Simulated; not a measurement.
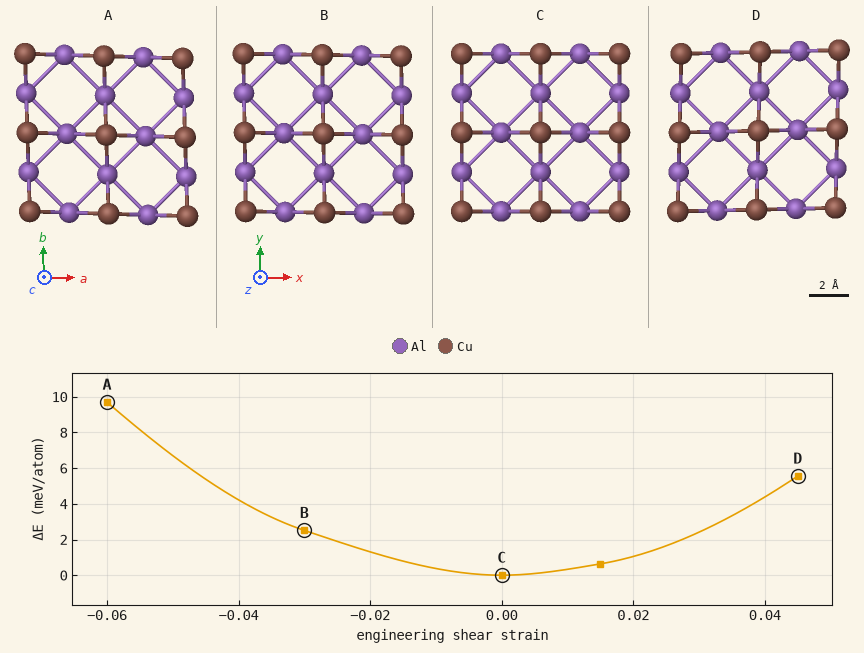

A crystal of Al$_{2}$Cu (P4/mmm): the cell is strained in shear in the xy plane, with the atoms kept at their fractional coordinates. x, y and z are the Cartesian axes of the input. The lettered frames are marked on the plot. Style: ball-and-stick. Shown: the cell of the calculation, repeated 2 × 2 × 2 with one cell outlined, along the c axis.

Method: DFT r2SCAN, scalar-relativistic, plane waves, PAW. Set-up: plane-wave cutoff 500 eV; k-point mesh 12 × 12 × 16; occupations gaussian; smearing width 0.15 eV; no spin polarisation. Energies (free energies at the smearing named) are counted from the relaxed crystal.

Describe the profile.

Answer. Of the computed points the lowest is at the strain 0.00, 0.0 meV/atom. The end points stand at 9.7 meV/atom (−0.06) and 5.6 meV/atom (0.045). The distortion takes the space group from P4/mmm to Cmmm. At the strain −0.06 the cell of the drawing goes a 4.088 → 4.090 Å, b 4.088 → 4.090 Å, γ 90.0° → 93.4°.

Cost: 5 of the runs behind this (r2SCAN single point; inputs of 3 atoms) needed 48 to 93 s of wall time each (median 87 s), on one thread of Intel Xeon at 2.5 GHz (Skylake/Cascade Lake). The hosts were shared, so the times are rough. The program was a development build.
